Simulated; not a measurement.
Take the following structure.

```
In As
1.0
     4.31081    0.00000    0.00000
    -2.15541    3.73327    0.00000
     0.00000    0.00000    7.07960
In As
2 2
Direct
  0.66667 0.33333 0.50284
  0.33333 0.66667 0.00284
  0.66667 0.33333 0.87716
  0.33333 0.66667 0.37716
```

### Interpret the file: composition, symmetry and coordination.

Its composition is InAs. It takes space group P6_3mc (No. 186) on a primitive hexagonal lattice. Type of structure: wurtzite. It has 4 atoms to the cell (2 In, 2 As). Each In atom has four As in a tetrahedral arrangement at 2.64 to 2.65 Å around it. Each As atom has four In in a tetrahedral arrangement at 2.64 to 2.65 Å around it. The bonds build a three-dimensional framework.

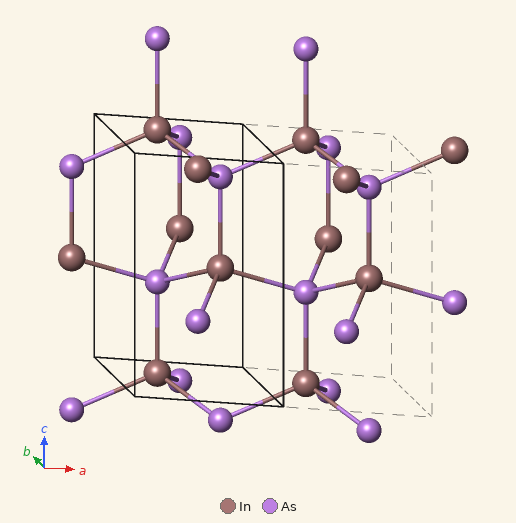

An orthographic ball-and-stick view of the structure, slightly off an axis. The structure is repeated 2×1×1 times; solid lines mark one conventional unit cell. The first bonded neighbours in the surrounding cells are also shown.

The structure comes from a structure listed in the Materials Project, with elements exchanged, so it need not be a known form of the compound. The geometry comes from a coarse first relaxation with DFT r2SCAN, scalar-relativistic, plane waves, PAW.

The r2SCAN cell relaxation behind this (4 atoms in its input) took 61 s of wall time on one thread of Intel Xeon Platinum 8488C (Sapphire Rapids), with a peak memory of 0.67 GiB. The command was `dft run input.yaml --threads 1 --pin off --max-ram 2560MiB --backend cpu --events-out ev --progress --plain --runs-dir out`. The host was shared, so the time is rough. The program was a development build.
